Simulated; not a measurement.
# What a change does: single-point calculation on MoSi$_{2}$

System: MoSi$_{2}$ (Imm2, 3 atoms in the cell).
Method of run A: DFT PBEsol, scalar-relativistic, plane waves, PAW, PAW set soft_1, no spin polarisation.

The structure derives from an entry of the Crystallography Open Database. Text and figures count atoms from 1; the logs count them from 0 in places.

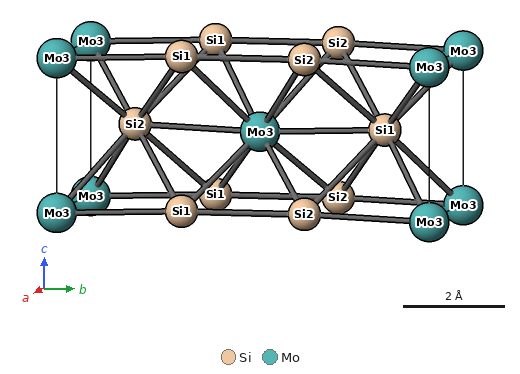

Figure 1. The structure as given in the input (ball-and-stick view of the cell 2 times as large as that of the calculation, set on its symmetry axes, seen slightly off an axis; atoms are numbered from 1 in the order of the input). An atom can appear more than once, as a periodic image. Near neighbours in the periodic cell (some may lie outside the picture): Si has 5 Mo at 2.48 to 2.59 Å and 5 Si at 2.52 to 2.55 Å; Mo has 10 Si at 2.48 to 2.59 Å.

The input, run A:
```yaml
crystal:
  lattice:
    - [-1.5552445885, 1.5552445885, 3.8131363385]
    - [1.5552445885, -1.5552445885, 3.8131363385]
    - [1.5552445885, 1.5552445885, -3.8131363385]
  atoms:
    - { symbol: Si, position: [0.3350567058, 0.3157478458, -0.01930886] }
    - { symbol: Si, position: [0.6649432942, 0.6456344342, -0.01930886] }
    - { symbol: Mo, position: [0.0, 0.0113035817, 0.0113035817] }
basis:
  ecutwfc: 420
kpoints:
  mp_grid: { grid: [18, 18, 18] }
hamiltonian:
  xc: pbesol
  pseudopotentials: { kind: paw, paw: { folder: soft_1 } }
scf:
  occupations: { method: gaussian, width: 0.15 }
output:
  forces: true
  stress: true
  eigenvalues: true
```

Command:
```bash
dft run input.yaml --threads 2 --pin off --max-ram 4096MiB --backend cpu --events-out ev --progress --plain --runs-dir out
```

Hardware: 2 threads of Arm Neoverse V1, 24 GiB of memory available, shared host.

Output, shortened to warnings, some set-up lines, iterations and results (run A):
```
Warning: [file] the record states the generating functional pbe (its physics header spells it `PBE`), which answers neither for hamiltonian.xc's functional nor for the pbesol family's — results may be inconsistent (PPs are generated against a specific XC)
Warning: [file] the record states the generating functional pbe (its physics header spells it `PBE`), which answers neither for hamiltonian.xc's functional nor for the pbesol family's — results may be inconsistent (PPs are generated against a specific XC)
Basis set: ecut = 420 eV, 761 PW (Γ), FFT grids on a1+a3, a2+a3, a3, exchange–correlation on 48×48×60 points (8 copies of the dense FFT grid, shifted against one another)
Symmetry: 4 space group operations
k-points: 865 of 5832 (time reversal used)
Initial density: superposition of atomic densities (chi_scale 0.1, normalization cell, long waves kept (reshape's long-wave potential 0.00 eV rms))
[...]
SCF iter   1: F=—  HF=-6143.213182 eV  |F-HF|=—  |Δ(HF+E_count)|=         —  Δρ=9.27e-2  dr2=4.40e0  ethr=3.10e-3  ⟨swp⟩=5.7  Hψ=78154  notcnv=0
SCF iter   2: F=—  HF=-6142.152438 eV  |F-HF|=—  |Δ(HF+E_count)|=    1.06e0  Δρ=3.39e-2  dr2=3.18e-1  ethr=3.10e-3  ⟨swp⟩=2.2  Hψ=32226  notcnv=0  defer=6
SCF iter   3: F=—  HF=-6142.083798 eV  |F-HF|=—  |Δ(HF+E_count)|=   6.86e-2  Δρ=1.44e-2  dr2=5.58e-2  ethr=1.45e-3  ⟨swp⟩=2.2  Hψ=19950  notcnv=0  defer=6
SCF iter   4: F=—  HF=-6142.071178 eV  |F-HF|=—  |Δ(HF+E_count)|=   1.26e-2  Δρ=2.42e-3  dr2=2.29e-3  ethr=2.53e-4  ⟨swp⟩=2.4  Hψ=20061  notcnv=0  defer=6
SCF iter   5: F=—  HF=-6142.070550 eV  |F-HF|=—  |Δ(HF+E_count)|=   6.29e-4  Δρ=3.47e-4  dr2=7.79e-5  ethr=1.04e-5  ⟨swp⟩=2.7  Hψ=21424  notcnv=0  defer=6
SCF iter   6: F=—  HF=-6142.070536 eV  |F-HF|=—  |Δ(HF+E_count)|=   1.36e-5  Δρ=3.58e-5  dr2=7.48e-7  ethr=3.54e-7  ⟨swp⟩=2.4  Hψ=18044  notcnv=0  defer=6
SCF iter   7: F=-6142.070536 eV  HF=-6142.070536 eV  |F-HF|=7.91e-9  |Δ(HF+E_count)|=   1.93e-7  Δρ=5.14e-6  dr2=1.14e-8  ethr=4.55e-10  ⟨swp⟩=6.6  Hψ=63554  notcnv=0
SCF 1 converged in 7 iterations: F = -6142.070536 eV  dr2 = 1.14e-8
SCF converged after 7 iterations
Free energy (F): -6142.070536 eV
Harris-Foulkes:  -6142.070536 eV  (|F-HF|=7.91e-9)
Internal energy: -6142.067916 eV  (E = F + TS)
E sigma→0 (E₀):  -6142.069226 eV
Entropy (-TS):   -0.002619 eV (-0.873 meV/atom)
Fermi energy:    17.520519 eV
--- Per-component energies (eV) ---
  E_band       = -15.443779
  E_kinetic    = 521.243376
  E_local      = -1073.670784  (includes V_loc(G=0)·N_el)
  E_nonlocal   = 196.188463
  E_hartree    = 415.669560
  E_xc         = -295.036572
  E_vxc        = -325.346403  (∫ρ·V_xc dr)
  E_paw        = -4150.723878  (= ΣΔE_a)
  E_vpaw       = -165.194761  (= ΣTr[D̂ρ^β])
  E_aug_tail   = 0.000124  (compensation charges beyond the density's cutoff)
  E_ewald      = -1756.010628
  E_core_change = 0.272421  (= ΣΔE_core)
  E_smearing   = -0.002619  (= −TS)
  E_closure    = 0.000000  (closes the sum)
  Σ components = -6142.070536   (vs F -6142.070536, Δ=0.00e0)
--- Forces (eV/Å), atoms counted from 1 ---
  atom   1  Si     0.64855997     0.00000000    -0.26415599
  atom   2  Si     0.64855997     0.00000000     0.26415599
  atom   3  Mo    -1.29712309     0.00000000     0.00000000
  max |Σ_I F_I| component: 3.15e-6 eV/Å
--- Stress (GPa, compression-positive) ---
       19.556963       0.000000      -0.000000
        0.000000      20.362173       0.000000
       -0.000000       0.000000      22.307348
  P = ⅓ Tr σ = 20.7422 GPa (207.422 kbar)
```

The input of run B differs as follows (lines with − go, lines with + come):
```diff
-    - [-1.5552445885, 1.5552445885, 3.8131363385]
-    - [1.5552445885, -1.5552445885, 3.8131363385]
-    - [1.5552445885, 1.5552445885, -3.8131363385]
+    - [-1.5684841066, 1.5684841066, 3.8455968837]
+    - [1.5684841066, -1.5684841066, 3.8455968837]
+    - [1.5684841066, 1.5684841066, -3.8455968837]
+  write_density: true
+  write_potential: true
+  elf: true
+  volumetric_format: npy
```

Predict how the results change.

With the same functional and potentials, run B lies 33.5 meV per atom lower. The pressure goes from 20.74 to 13.32 GPa. The largest force goes from 1.297 to 1.188 eV/Å. The volume per atom goes from 12.30 to 12.61 Å³. The cell is scaled evenly with the atoms at fixed fractional positions, so −ΔP/Δ ln V estimates the bulk modulus midway between the two volumes: about 290 GPa. The number of SCF iterations is the same. On the same kind of shared host run B took about 1.7 times as long.

Output, shortened to warnings, some set-up lines, iterations and results (run B):
```
Warning: [file] the record states the generating functional pbe (its physics header spells it `PBE`), which answers neither for hamiltonian.xc's functional nor for the pbesol family's — results may be inconsistent (PPs are generated against a specific XC)
Warning: [file] the record states the generating functional pbe (its physics header spells it `PBE`), which answers neither for hamiltonian.xc's functional nor for the pbesol family's — results may be inconsistent (PPs are generated against a specific XC)
Basis set: ecut = 420 eV, 761 PW (Γ), exchange–correlation on 60×60×60 points (8 copies of the dense FFT grid, shifted against one another)
Symmetry: 4 space group operations
k-points: 865 of 5832 (time reversal used)
Initial density: superposition of atomic densities (chi_scale 0.1, normalization cell, long waves kept (reshape's long-wave potential 0.00 eV rms))
[...]
SCF iter   1: F=—  HF=-6143.351975 eV  |F-HF|=—  |Δ(HF+E_count)|=         —  Δρ=9.29e-2  dr2=4.63e0  ethr=3.10e-3  ⟨swp⟩=5.6  Hψ=77044  notcnv=0
SCF iter   2: F=—  HF=-6142.251711 eV  |F-HF|=—  |Δ(HF+E_count)|=    1.10e0  Δρ=3.32e-2  dr2=3.14e-1  ethr=3.10e-3  ⟨swp⟩=2.2  Hψ=32233  notcnv=0  defer=6
SCF iter   3: F=—  HF=-6142.185197 eV  |F-HF|=—  |Δ(HF+E_count)|=   6.65e-2  Δρ=1.45e-2  dr2=5.92e-2  ethr=1.43e-3  ⟨swp⟩=2.2  Hψ=19507  notcnv=0  defer=6
SCF iter   4: F=—  HF=-6142.171674 eV  |F-HF|=—  |Δ(HF+E_count)|=   1.35e-2  Δρ=2.35e-3  dr2=2.19e-3  ethr=2.69e-4  ⟨swp⟩=2.4  Hψ=19988  notcnv=0  defer=6
SCF iter   5: F=—  HF=-6142.171077 eV  |F-HF|=—  |Δ(HF+E_count)|=   5.97e-4  Δρ=2.72e-4  dr2=4.59e-5  ethr=9.94e-6  ⟨swp⟩=2.7  Hψ=21000  notcnv=0  defer=6
SCF iter   6: F=—  HF=-6142.171072 eV  |F-HF|=—  |Δ(HF+E_count)|=   5.27e-6  Δρ=3.05e-5  dr2=5.22e-7  ethr=2.09e-7  ⟨swp⟩=2.3  Hψ=17181  notcnv=0  defer=6
SCF iter   7: F=-6142.171072 eV  HF=-6142.171072 eV  |F-HF|=2.50e-9  |Δ(HF+E_count)|=   1.33e-7  Δρ=3.96e-6  dr2=5.44e-9  ethr=4.55e-10  ⟨swp⟩=9.8  Hψ=93030  notcnv=0
SCF 1 converged in 7 iterations: F = -6142.171072 eV  dr2 = 5.44e-9
SCF converged after 7 iterations
Free energy (F): -6142.171072 eV
Harris-Foulkes:  -6142.171072 eV  (|F-HF|=2.50e-9)
Internal energy: -6142.168424 eV  (E = F + TS)
E sigma→0 (E₀):  -6142.169748 eV
Entropy (-TS):   -0.002648 eV (-0.883 meV/atom)
Fermi energy:    17.019988 eV
--- Per-component energies (eV) ---
  E_band       = -25.374184
  E_kinetic    = 518.479405
  E_local      = -1091.262190  (includes V_loc(G=0)·N_el)
  E_nonlocal   = 195.704289
  E_hartree    = 420.299780
  E_xc         = -294.000173
  E_vxc        = -324.003394  (∫ρ·V_xc dr)
  E_paw        = -4150.473874  (= ΣΔE_a)
  E_vpaw       = -164.891228  (= ΣTr[D̂ρ^β])
  E_aug_tail   = 0.000121  (compensation charges beyond the density's cutoff)
  E_ewald      = -1741.188205
  E_core_change = 0.272421  (= ΣΔE_core)
  E_smearing   = -0.002648  (= −TS)
  E_closure    = 0.000000  (closes the sum)
  Σ components = -6142.171072   (vs F -6142.171072, Δ=0.00e0)
--- Forces (eV/Å), atoms counted from 1 ---
  atom   1  Si     0.59400465     0.00000000    -0.19066790
  atom   2  Si     0.59400465     0.00000000     0.19066790
  atom   3  Mo    -1.18800791     0.00000000     0.00000000
  max |Σ_I F_I| component: 1.40e-6 eV/Å
--- Stress (GPa, compression-positive) ---
       12.519640       0.000000      -0.000000
        0.000000      13.220691       0.000000
       -0.000000       0.000000      14.215914
  P = ⅓ Tr σ = 13.3187 GPa (133.187 kbar)
```

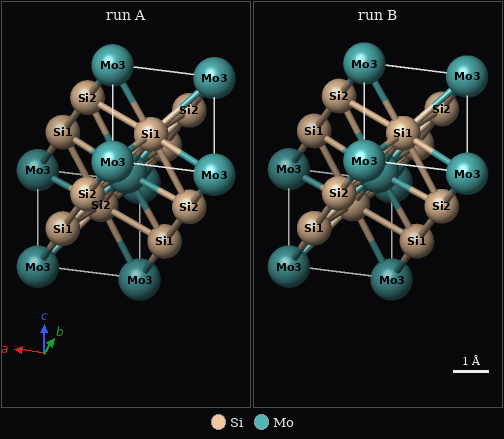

Figure 2. The two input geometries at one scale (ball-and-stick view of the cell 2 times as large as that of the calculation, set on its symmetry axes, seen at an oblique angle). No atom moves by more than 0.005 Å relative to the cell. The drawn cell changes as follows: a = c 3.110 → 3.137 Å (+0.9 %), b 7.626 → 7.691 Å (+0.9 %); the volume changes by +2.6 %. Among the contacts that change: Si1–Mo3 2.593 → 2.615 Å, Si1–Si2 2.554 → 2.575 Å.

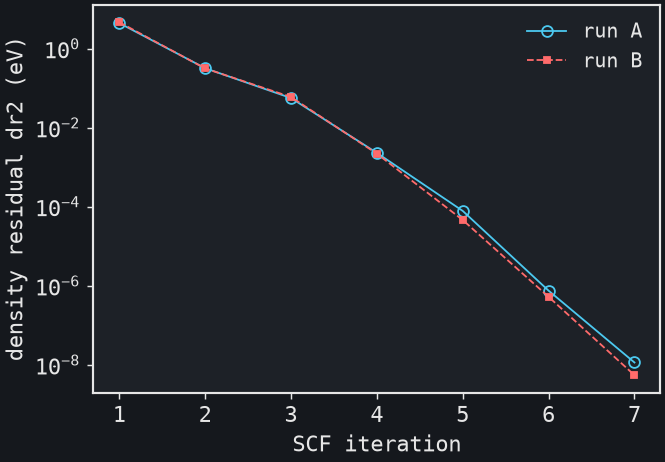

Figure 3. Convergence of the two runs: density residual dr2 against the SCF iteration. Run A takes 7 iterations in all, and run B takes 7.

The two runs side by side:

```csv
quantity,run A,run B
outcome,converged,converged
free energy per atom (eV),−2047.3568,−2047.3904
"energy per atom, smearing taken to zero (eV)",−2047.3564,−2047.3899
gap on the mesh (eV),0.00,0.00
pressure (GPa),20.74,13.32
volume per atom (Å³),12.30,12.61
largest force (eV/Å),1.297,1.188
SCF iterations,7,7
irreducible k-points,865,865
plane waves at Γ,761,761
wall time (shared host),25 s,42 s
```

For both runs: Warnings: the PAW datasets were made with another functional. For run A: The cell is under a pressure of 21 GPa at this level, so it is not at its volume of zero pressure. For run B: The cell is under a pressure of 13.3 GPa at this level, so it is not at its volume of zero pressure.
